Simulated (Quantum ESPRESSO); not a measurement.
# AgAu: 7 runs along one coordinate

System: AgAu (R-3m, 2 atoms in the cell).
Method: Kohn-Sham DFT of a periodic cell, PBEsol, GBRV 1.5 PBEsol, no spin polarisation (Quantum ESPRESSO 7.5).

The 7 runs differ only in the geometry, by an even scaling of the cell at fixed fractional positions. The structure derives from a Materials Project entry.

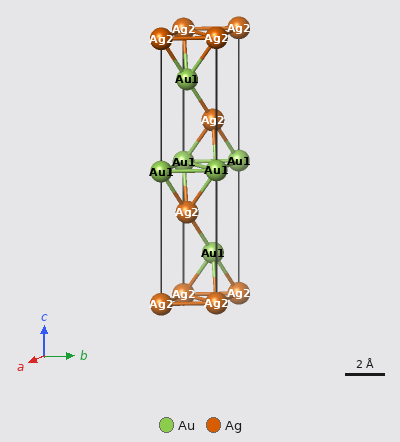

Figure 1. The structure of run 4 (ball-and-stick view of the cell 3 times as large as that of the calculation, set on its symmetry axes, seen slightly off an axis; atoms are numbered from 1 in the order of the input). An atom can appear more than once, as a periodic image.

## Input of run 4
```
&CONTROL
  calculation = 'scf'
  prefix = 'pwscf'
  outdir = './tmp'
  pseudo_dir = './pseudo'
  tstress = .true.
  disk_io = 'nowf'
/
&SYSTEM
  ibrav = 0
  nat = 2
  ntyp = 2
  ecutwfc = 56
  ecutrho = 448
  nbnd = 22
  occupations = 'smearing'
  smearing = 'fd'
  degauss = 0.00367493
/
&ELECTRONS
  conv_thr = 4d-10
  electron_maxstep = 120
  mixing_beta = 0.5
/
ATOMIC_SPECIES
Au   196.9666 au_pbesol_v1.uspp.F.UPF
Ag   107.8682 ag_pbesol_v1.4.uspp.F.UPF
CELL_PARAMETERS angstrom
   1.4575878671    0.8415387474    4.7306410783
  -1.4575878671    0.8415387474    4.7306410783
   0.0000000000   -1.6830774949    4.7306410783
ATOMIC_POSITIONS crystal
Au     0.5000000000    0.5000000000    0.5000000000
Ag     0.0000000000    0.0000000000    0.0000000000
K_POINTS automatic
11 11 11 0 0 0
```

Command:
```bash
OMP_NUM_THREADS=1 mpirun -n 2 pw.x -nk 2 -in pw.in > pw.out
```

Lattice vectors (Å) and fractional positions of run 4:
```
   1.457588    0.841539    4.730641
  -1.457588    0.841539    4.730641
   0.000000   -1.683077    4.730641
Au  0.500000  0.500000  0.500000
Ag  0.000000  0.000000  0.000000
```

Run 2 differs from it as follows:
```diff
-   1.4575878671    0.8415387474    4.7306410783
-  -1.4575878671    0.8415387474    4.7306410783
-   0.0000000000   -1.6830774949    4.7306410783
+   1.4378883189    0.8301652079    4.6667056587
+  -1.4378883189    0.8301652079    4.6667056587
+   0.0000000000   -1.6603304160    4.6667056587
```

## Results, with one run withheld

| run | volume per atom (Å³) | free energy per atom, from the lowest run given (meV) | pressure (GPa) |
| --- | --- | --- | --- |
| 1 | 16.364 | 3.18 | 3.74 |
| 2 | 16.712 | ? | ? |
| 3 | 17.060 | 0.00 | −2.55 |
| 4 | 17.408 | 7.79 | −5.08 |
| 5 | 17.756 | 20.72 | −7.28 |
| 6 | 18.104 | 38.12 | −9.18 |
| 7 | 18.453 | 59.35 | −10.82 |

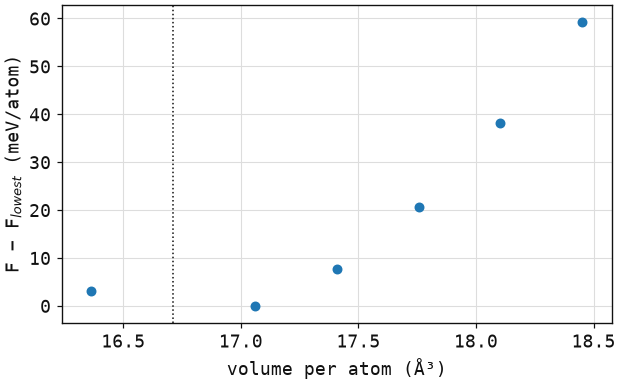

Figure 2. Free energy per atom of the runs given; the dotted line marks run 2.

What should run 2 give?

A cubic polynomial in V^(−2/3) (the Birch–Murnaghan form), fitted to the 6 runs given, misses them by at most 0.02 meV per atom. With x = V^(−2/3) − 0.14835 Å⁻², it reads F = 10.786 − 6022.4 x + 6.8868e+05 x² + 4.8309e+06 x³ (meV per atom). At run 2 it gives −1.85 meV per atom, and the run itself gives −1.84. The slope of the fit gives a pressure −dF/dV of 0.66 GPa there, and the run prints 0.38 GPa. The two needn't agree exactly: the fit is approximate, and the printed stress carries an error of its own. The fit has its minimum at 16.785 Å³ per atom, where V d²F/dV² gives 148 GPa. Cell shape and fractional positions are held, so this is the stiffness under even scaling; the relaxed bulk modulus wasn't computed.

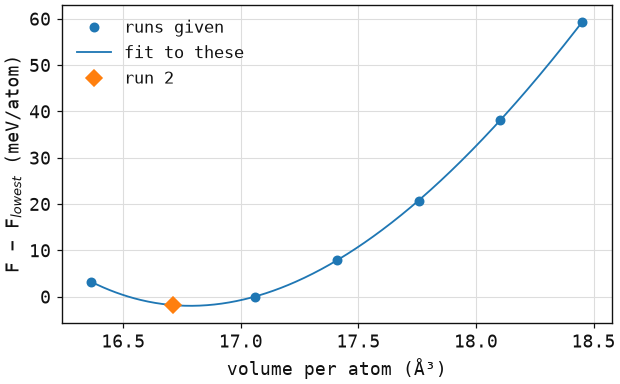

Figure 3. The fit and the withheld run.

## Some lines of the output (run 2)
```
[...]
     number of k points=   146  Fermi-Dirac smearing, width (Ry)=  0.0037
     total energy              =    -410.02235166 Ry
     total energy              =    -410.26375315 Ry
     total energy              =    -410.30642612 Ry
     total energy              =    -410.31049723 Ry
     total energy              =    -410.31070618 Ry
     total energy              =    -410.31074740 Ry
     total energy              =    -410.31074934 Ry
     total energy              =    -410.31074941 Ry
     the Fermi energy is    16.7708 ev
!    total energy              =    -410.31074941 Ry
     The total energy is F=E-TS. E is the sum of the following terms:
     Computing stress (Cartesian axis) and pressure
          total   stress  (Ry/bohr**3)                   (kbar)     P=        3.75
```

Notes: Spin–orbit coupling is left out, which matters for Au.

Time and hardware: 7 timed runs behind this (PBEsol single point; inputs of 2 atoms) took 48 to 60 s of wall time each (median 55 s), on 2 MPI ranks of Intel Xeon 6975P-C (Granite Rapids). The hosts were shared with other jobs, which can slow a run.
